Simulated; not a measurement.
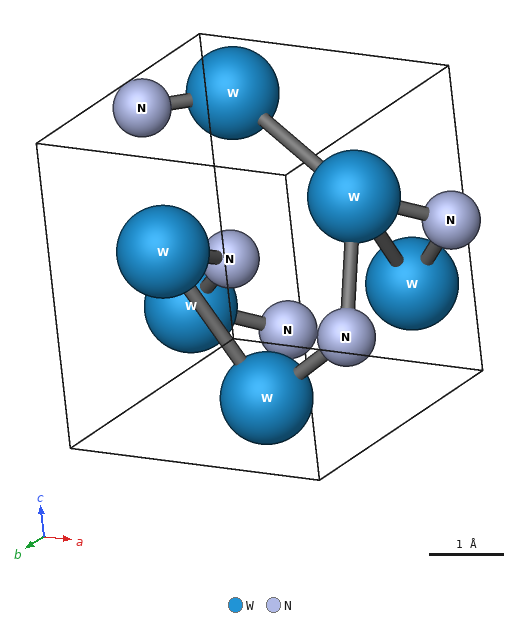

*The structure (ball-and-stick view of the cell of the calculation, set on other vectors, seen at an oblique angle). An atom can appear more than once, as a periodic image.*

# Run report: W$_{3}$N$_{4}$, single-point calculation

System: W$_{3}$N$_{4}$ (7 atoms in the cell).
Method: DFT, PBEsol, plane waves, PAW, no spin polarisation.

The structure derives from an entry of the Crystallography Open Database. Some settings of this run were made unusual or wrong on purpose.

**What the program printed**
```
Engine: dft, x86_64-unknown-linux-gnu
Pseudopotentials: kind: paw
Pseudopotential: W, paw, valence charge 14, recommended cutoff 420 eV (normal), W.paw
Pseudopotential: N, paw, valence charge 5, recommended cutoff 420 eV (normal), N.paw
Functional definition: PBEsol
  exchange = pbesol_x
  correlation = pbesol_c
Crystal: 7 atoms, lattice volume = 64.530 Å³
Basis set: ecut = 420 eV, 1263 PW (Γ), exchange–correlation on 54×60×54 points (8 copies of the dense FFT grid, shifted against one another)
Bands: 38, of which v1, the nominal top of the filled ones, is band 31 counted from 1 (30 counted from 0)
Symmetry: 1 space group operations
Space group: P1 (ITA 1), of the structure as read, at distance tolerance 4.0e-5 Å
k-points: 504 of 1000 (time reversal used)
Non-local potential: W, projectors of the file, l = 0: 3, l = 1: 2, l = 2: 2, l = 3: 1
Non-local potential: N, projectors of the file, l = 0: 2, l = 1: 2, l = 2: 1
PAW form: soft (Blöchl's): semilocal exchange-correlation on the pseudo side does not see the compensation charge
PAW frozen core: W, regenerated for the run's functional, and the local potential with it (the file was generated under x = pbe(κ = 0.804, μ = 0.2195149727645171), c = pbe(β = 0.06672455060314922))
PAW frozen core: N, regenerated for the run's functional, and the local potential with it (the file was generated under x = pbe(κ = 0.804, μ = 0.2195149727645171), c = pbe(β = 0.06672455060314922))
PAW one-centre angular grid: W, 590 points (default); XC on 64 Gauss nodes
PAW one-centre angular grid: N, 110 points (default); XC on 64 Gauss nodes
Initial density: superposition of atomic densities (neutral atoms: chi_scale 0, normalization atom), corrected by the library's trained network
Initial wavefunctions: pseudopotential atomic-orbital guess
Functional: x = pbesol(κ = 0.804, μ = 0.12345679012345678), c = pbesol(β = 0.046)
SCF iter   1: F=—  HF=-32258.023927 eV  |F-HF|=—  |Δ(HF+E_count)|=         —  Δρ=4.57e-2  dr2=1.68e0  ethr=1.77e-3  ⟨swp⟩=6.9  Hψ=85560  notcnv=0
preconditioner: auto → LDOS  [metal: Δε(μ)=0.024 eV  Ē_g=10.937 eV  σ=0.150 eV  W_gap=0.09  n_scr=24 (ndim 1)  ℏωp=28.5 eV  f_vac=0.013  D(μ)=1.44/eV (n_scr^D=8)  β=0.001 kept]
SCF iter   2: F=—  HF=-32258.022286 eV  |F-HF|=—  |Δ(HF+E_count)|=   1.64e-3  Δρ=4.53e-2  dr2=1.65e0  ethr=1.77e-3  ⟨swp⟩=1.0  Hψ=23184  notcnv=0
SCF iter   3: F=—  HF=-32258.021202 eV  |F-HF|=—  |Δ(HF+E_count)|=   1.08e-3  Δρ=4.52e-2  dr2=1.64e0  ethr=1.77e-3  ⟨swp⟩=1.0  Hψ=18361  notcnv=0
SCF iter   4: F=—  HF=-32258.020143 eV  |F-HF|=—  |Δ(HF+E_count)|=   1.06e-3  Δρ=4.52e-2  dr2=1.64e0  ethr=1.77e-3  ⟨swp⟩=1.0  Hψ=18361  notcnv=0
SCF iter   5: F=—  HF=-32258.019079 eV  |F-HF|=—  |Δ(HF+E_count)|=   1.06e-3  Δρ=4.51e-2  dr2=1.63e0  ethr=1.77e-3  ⟨swp⟩=1.0  Hψ=18361  notcnv=0
SCF iter   6: F=—  HF=-32258.018025 eV  |F-HF|=—  |Δ(HF+E_count)|=   1.05e-3  Δρ=4.50e-2  dr2=1.63e0  ethr=1.77e-3  ⟨swp⟩=1.0  Hψ=18361  notcnv=0
SCF iter   7: F=—  HF=-32258.017002 eV  |F-HF|=—  |Δ(HF+E_count)|=   1.02e-3  Δρ=4.50e-2  dr2=1.62e0  ethr=1.77e-3  ⟨swp⟩=1.0  Hψ=18361  notcnv=0
SCF iter   8: F=—  HF=-32258.015968 eV  |F-HF|=—  |Δ(HF+E_count)|=   1.03e-3  Δρ=4.49e-2  dr2=1.62e0  ethr=1.77e-3  ⟨swp⟩=1.0  Hψ=18361  notcnv=0
SCF iter   9: F=—  HF=-32258.014937 eV  |F-HF|=—  |Δ(HF+E_count)|=   1.03e-3  Δρ=4.49e-2  dr2=1.61e0  ethr=1.77e-3  ⟨swp⟩=1.0  Hψ=18361  notcnv=0
SCF iter  10: F=—  HF=-32258.013910 eV  |F-HF|=—  |Δ(HF+E_count)|=   1.03e-3  Δρ=4.48e-2  dr2=1.61e0  ethr=1.77e-3  ⟨swp⟩=1.0  Hψ=18361  notcnv=0
SCF iter  11: F=—  HF=-32258.012875 eV  |F-HF|=—  |Δ(HF+E_count)|=   1.03e-3  Δρ=4.47e-2  dr2=1.60e0  ethr=1.77e-3  ⟨swp⟩=1.0  Hψ=18361  notcnv=0
SCF iter  12: F=—  HF=-32258.011815 eV  |F-HF|=—  |Δ(HF+E_count)|=   1.06e-3  Δρ=4.47e-2  dr2=1.60e0  ethr=1.77e-3  ⟨swp⟩=1.0  Hψ=18361  notcnv=0
SCF iter  13: F=—  HF=-32258.010820 eV  |F-HF|=—  |Δ(HF+E_count)|=   9.95e-4  Δρ=4.46e-2  dr2=1.59e0  ethr=1.77e-3  ⟨swp⟩=1.0  Hψ=18361  notcnv=0
SCF iter  14: F=—  HF=-32258.009812 eV  |F-HF|=—  |Δ(HF+E_count)|=   1.01e-3  Δρ=4.45e-2  dr2=1.59e0  ethr=1.77e-3  ⟨swp⟩=1.0  Hψ=18361  notcnv=0
SCF iter  15: F=—  HF=-32258.008805 eV  |F-HF|=—  |Δ(HF+E_count)|=   1.01e-3  Δρ=4.45e-2  dr2=1.58e0  ethr=1.77e-3  ⟨swp⟩=1.0  Hψ=18361  notcnv=0
SCF iter  16: F=—  HF=-32258.007799 eV  |F-HF|=—  |Δ(HF+E_count)|=   1.01e-3  Δρ=4.44e-2  dr2=1.58e0  ethr=1.77e-3  ⟨swp⟩=1.0  Hψ=18361  notcnv=0
SCF iter  17: F=—  HF=-32258.006796 eV  |F-HF|=—  |Δ(HF+E_count)|=   1.00e-3  Δρ=4.43e-2  dr2=1.57e0  ethr=1.77e-3  ⟨swp⟩=1.0  Hψ=18361  notcnv=0
SCF iter  18: F=—  HF=-32258.005797 eV  |F-HF|=—  |Δ(HF+E_count)|=   1.00e-3  Δρ=4.43e-2  dr2=1.57e0  ethr=1.77e-3  ⟨swp⟩=1.0  Hψ=18361  notcnv=0
SCF iter  19: F=—  HF=-32258.004800 eV  |F-HF|=—  |Δ(HF+E_count)|=   9.97e-4  Δρ=4.42e-2  dr2=1.56e0  ethr=1.77e-3  ⟨swp⟩=1.0  Hψ=18361  notcnv=0
SCF iter  20: F=—  HF=-32258.003783 eV  |F-HF|=—  |Δ(HF+E_count)|=   1.02e-3  Δρ=4.41e-2  dr2=1.56e0  ethr=1.77e-3  ⟨swp⟩=1.0  Hψ=18361  notcnv=0
SCF iter  21: F=—  HF=-32258.002796 eV  |F-HF|=—  |Δ(HF+E_count)|=   9.86e-4  Δρ=4.41e-2  dr2=1.55e0  ethr=1.77e-3  ⟨swp⟩=1.0  Hψ=18361  notcnv=0
SCF iter  22: F=—  HF=-32258.001819 eV  |F-HF|=—  |Δ(HF+E_count)|=   9.78e-4  Δρ=4.40e-2  dr2=1.55e0  ethr=1.77e-3  ⟨swp⟩=1.0  Hψ=18361  notcnv=0
SCF iter  23: F=—  HF=-32258.000838 eV  |F-HF|=—  |Δ(HF+E_count)|=   9.81e-4  Δρ=4.39e-2  dr2=1.54e0  ethr=1.77e-3  ⟨swp⟩=1.0  Hψ=18361  notcnv=0
SCF iter  24: F=—  HF=-32257.999858 eV  |F-HF|=—  |Δ(HF+E_count)|=   9.79e-4  Δρ=4.39e-2  dr2=1.54e0  ethr=1.77e-3  ⟨swp⟩=1.0  Hψ=18361  notcnv=0
SCF iter  25: F=—  HF=-32257.998883 eV  |F-HF|=—  |Δ(HF+E_count)|=   9.76e-4  Δρ=4.38e-2  dr2=1.53e0  ethr=1.77e-3  ⟨swp⟩=1.0  Hψ=18361  notcnv=0
SCF iter  26: F=—  HF=-32257.997910 eV  |F-HF|=—  |Δ(HF+E_count)|=   9.73e-4  Δρ=4.38e-2  dr2=1.53e0  ethr=1.77e-3  ⟨swp⟩=1.0  Hψ=18361  notcnv=0
SCF iter  27: F=—  HF=-32257.996939 eV  |F-HF|=—  |Δ(HF+E_count)|=   9.70e-4  Δρ=4.37e-2  dr2=1.52e0  ethr=1.77e-3  ⟨swp⟩=1.0  Hψ=18361  notcnv=0
SCF iter  28: F=—  HF=-32257.995973 eV  |F-HF|=—  |Δ(HF+E_count)|=   9.67e-4  Δρ=4.36e-2  dr2=1.52e0  ethr=1.77e-3  ⟨swp⟩=1.0  Hψ=18361  notcnv=0
SCF iter  29: F=—  HF=-32257.995009 eV  |F-HF|=—  |Δ(HF+E_count)|=   9.64e-4  Δρ=4.36e-2  dr2=1.51e0  ethr=1.77e-3  ⟨swp⟩=1.0  Hψ=18361  notcnv=0
SCF iter  30: F=—  HF=-32257.994049 eV  |F-HF|=—  |Δ(HF+E_count)|=   9.60e-4  Δρ=4.35e-2  dr2=1.51e0  ethr=1.77e-3  ⟨swp⟩=1.0  Hψ=18361  notcnv=0
SCF iter  31: F=—  HF=-32257.993160 eV  |F-HF|=—  |Δ(HF+E_count)|=   8.89e-4  Δρ=4.34e-2  dr2=1.51e0  ethr=1.61e-6  ⟨swp⟩=5.7  Hψ=48568  notcnv=0
Mixer restart at iter 31: flushing history
iteration 31: the SCF's residuals had fallen too slowly under its mixing. It goes on by minimising its free energy, and can end on another state than longer mixing would; under `scf.algorithm: density_mixing` no SCF does so, but by `scf.convergence.dm_fallback`
SCF iter  32: F=—  HF=-32257.753495 eV  |F-HF|=—  |Δ(HF+E_count)|=   2.40e-1  Δρ=1.54e-2  dr2=1.58e-1  ethr=1.61e-6  ⟨swp⟩=7.8  Hψ=188126  notcnv=0
SCF iter  33: F=—  HF=-32257.708674 eV  |F-HF|=—  |Δ(HF+E_count)|=   4.48e-2  Δρ=5.19e-3  dr2=3.96e-2  ethr=1.61e-6  ⟨swp⟩=7.3  Hψ=126271  notcnv=0
SCF iter  34: F=—  HF=-32257.700664 eV  |F-HF|=—  |Δ(HF+E_count)|=   8.01e-3  Δρ=1.00e-3  dr2=1.11e-3  ethr=1.61e-6  ⟨swp⟩=6.3  Hψ=115169  notcnv=0
SCF iter  35: F=—  HF=-32257.700378 eV  |F-HF|=—  |Δ(HF+E_count)|=   2.86e-4  Δρ=1.38e-4  dr2=2.48e-5  ethr=1.61e-6  ⟨swp⟩=4.7  Hψ=76680  notcnv=0
SCF iter  36: F=—  HF=-32257.700372 eV  |F-HF|=—  |Δ(HF+E_count)|=   5.65e-6  Δρ=2.02e-5  dr2=4.92e-7  ethr=4.00e-8  ⟨swp⟩=3.0  Hψ=59676  notcnv=0
SCF iter  37: F=-32257.700372 eV  HF=-32257.700372 eV  |F-HF|=5.70e-9  |Δ(HF+E_count)|=   1.58e-7  Δρ=2.59e-6  dr2=6.62e-9  ethr=1.61e-10  ⟨swp⟩=3.2  Hψ=76536  notcnv=0
SCF iter  38: F=-32257.700372 eV  HF=-32257.700372 eV  |F-HF|=5.72e-9  |Δ(HF+E_count)|=  3.64e-12  Δρ=2.59e-6  dr2=6.64e-9  ethr=1.07e-11  ⟨swp⟩=2.1  Hψ=79737  notcnv=0
SCF 1 converged in 38 iterations: F = -32257.700372 eV  dr2 = 6.64e-9
  greatest PAW one-centre occupation: 1.000 electrons in one spin orbital (limit 2), on the W atom at site 1 (counted from 0), in its partial waves of l = 0
```

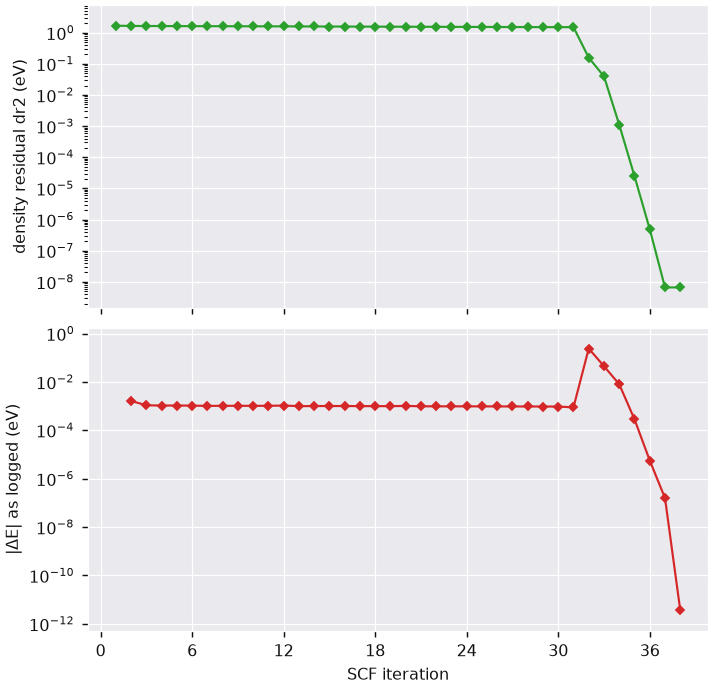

*Convergence of the self-consistent field: density residual dr2 and size of the energy change against the SCF iteration.*

The residual lingers near 1.5 from about step 1 to 31 before it falls again.

```
SCF converged after 38 iterations
Free energy (F): -32257.700372 eV
Harris-Foulkes:  -32257.700372 eV  (|F-HF|=5.72e-9)
Internal energy: -32257.685212 eV  (E = F + TS)
E sigma→0 (E₀):  -32257.692792 eV
Entropy (-TS):   -0.015160 eV (-2.166 meV/atom)
Fermi energy:    22.275363 eV
--- Per-component energies (eV) ---
  E_band       = -123.253155
  E_kinetic    = 1993.956259
  E_local      = -3226.584785  (includes V_loc(G=0)·N_el)
  E_nonlocal   = 230.384962
  E_hartree    = 1205.817647
  E_xc         = -1057.888044
  E_vxc        = -1050.681325  (∫ρ·V_xc dr)
  E_paw        = -25819.435443  (= ΣΔE_a)
  E_vpaw       = -481.965017  (= ΣTr[D̂ρ^β])
  E_aug_tail   = 0.000219  (compensation charges beyond the density's cutoff)
  E_ewald      = -5584.713799
  E_core_change = 0.777772  (= ΣΔE_core)
  E_smearing   = -0.015160  (= −TS)
  E_closure    = -0.000000  (closes the sum)
  Σ components = -32257.700372   (vs F -32257.700372, Δ=0.00e0)
--- Forces (eV/Å), atoms counted from 1 ---
  atom   1  W    -25.23440617    -4.77512453    15.38666594
  atom   2  W      2.14751666     3.57793792    13.21799359
  atom   3  W     51.19516049    -0.43890259     9.93098144
  atom   4  N     -1.00674531    -3.33020599   -17.95568299
  atom   5  N      4.29934106    -2.51538010   -18.57060827
  atom   6  N     23.55292174     1.20950282   -13.65501089
  atom   7  N    -54.95370915     6.27217069    11.64572451
  max |Σ_I F_I| component: 7.93e-5 eV/Å
--- Stress (GPa, compression-positive) ---
      356.486367      -3.625604     -19.894260
       -3.625604      83.608760      44.252318
      -19.894258      44.252318     252.542768
  P = ⅓ Tr σ = 230.8793 GPa (2308.793 kbar)
--- Band table (eV; the first three rows and the last of 504) ---
  k-point 0: bands = ["-52.9058", "-52.6909", "-52.5081", "-20.3974", "-19.4735", "-18.2165", "-17.8419", "-17.4727", "-17.4156", "-17.0311", "-16.7640", "-16.3597", "2.8086", "4.9130", "5.0190", "6.4428", "11.6838", "12.1883", "13.2723", "13.5142", "14.0657", "14.7568", "14.9439", "15.5877", "16.7865", "17.4414", "17.9692", "18.8397", "19.5290", "21.3443", "21.8773", "22.9537", "23.1315", "23.5408", "24.1263", "24.7501", "25.2304", "25.8688"]
  k-point 1: bands = ["-52.9045", "-52.6910", "-52.5092", "-20.3973", "-19.4606", "-18.2063", "-17.8427", "-17.4952", "-17.4102", "-17.0332", "-16.7706", "-16.3727", "2.9258", "4.9705", "5.0743", "6.4340", "11.6919", "12.1815", "13.0708", "13.6208", "14.0532", "14.5265", "15.0742", "15.5733", "16.6193", "17.3229", "17.9203", "18.8581", "19.4088", "21.1723", "22.0682", "22.6743", "23.2583", "23.5675", "24.2319", "24.7363", "25.3462", "25.8223"]
  k-point 2: bands = ["-52.9011", "-52.6913", "-52.5123", "-20.3972", "-19.4255", "-18.1778", "-17.8468", "-17.5530", "-17.3979", "-17.0375", "-16.7898", "-16.4068", "3.2584", "5.1248", "5.2159", "6.4070", "11.6948", "12.1499", "12.8331", "13.5567", "13.9332", "14.2202", "15.1953", "15.5841", "16.2379", "17.0260", "17.7516", "18.8479", "19.2188", "21.0084", "21.8203", "22.6223", "23.4025", "23.6495", "24.4297", "24.8859", "25.6222", "25.7772"]
  k-point 503: bands = ["-52.8462", "-52.7177", "-52.5407", "-20.4794", "-19.6290", "-18.4167", "-17.7135", "-17.4303", "-17.1810", "-17.1051", "-16.7562", "-16.3722", "4.9881", "5.9235", "6.7362", "7.6741", "10.4146", "11.1793", "11.6435", "12.2106", "12.5829", "12.9844", "13.3099", "14.0520", "15.8526", "16.4224", "17.0840", "18.7546", "20.3576", "21.5462", "21.8265", "23.0998", "23.1998", "23.8038", "24.4862", "25.0134", "26.5236", "26.9313"]
```

The run was set up as follows.

**The input**
```yaml
crystal:
  lattice:
    - [3.908384037, 0.2664867072, -0.1670853085]
    - [0.2664867072, 4.2102118322, 0.3943184708]
    - [-0.1670853085, 0.3943184708, 3.9849764214]
  atoms:
    - { symbol: W, position: [0.5616158207, 0.4723553371, 0.0090442522] }
    - { symbol: W, position: [0.0257360239, 0.5746570952, 0.3826897999] }
    - { symbol: W, position: [0.4124195727, -0.0016911101, 0.4261341987] }
    - { symbol: "N", position: [0.4699237051, 0.4644981631, 0.6263369442] }
    - { symbol: "N", position: [0.5148557664, -0.0859184079, 0.0764276689] }
    - { symbol: "N", position: [-0.064739976, 0.5161051898, -0.007175576] }
    - { symbol: "N", position: [0.0801890872, 0.0599937328, 0.4865427121] }
basis:
  ecutwfc: 420
kpoints:
  mp_grid: { grid: [10, 10, 10] }
hamiltonian:
  xc: pbesol
scf:
  occupations: { method: gaussian, width: 0.15 }
  mixing: { algorithm: anderson, beta: 0.001, ndim: 1 }
  max_iter: 80
output:
  forces: true
  eigenvalues: true
  stress: true
```

Run as:
```bash
dft run input.yaml --threads 2 --pin off --max-ram 5120MiB --backend cpu --events-out ev --progress --plain --runs-dir out
```

**Outcome**

- outcome: converged
- space group (tolerance 0.01 Å): P1 (1)
- electrons treated: 62
- free energy: −32257.7004 eV
- Fermi energy: 22.275 eV
- gap on the k-point mesh: none (metallic)
- pressure: 230.88 GPa
- largest force (length of the vector): 56.523 eV/Å
- hardware: 2 threads of Intel Xeon @ 2.70GHz, 189 GiB of memory available, shared host
- wall time: 6.2 min (CPU time 12 min)
- peak memory: 3 GiB

**Remarks**

The input was spoiled on purpose: mixing far too weak (`scf.mixing`). It hardly changed the energy here: the run converged to that of the sound run within 1 meV per atom.
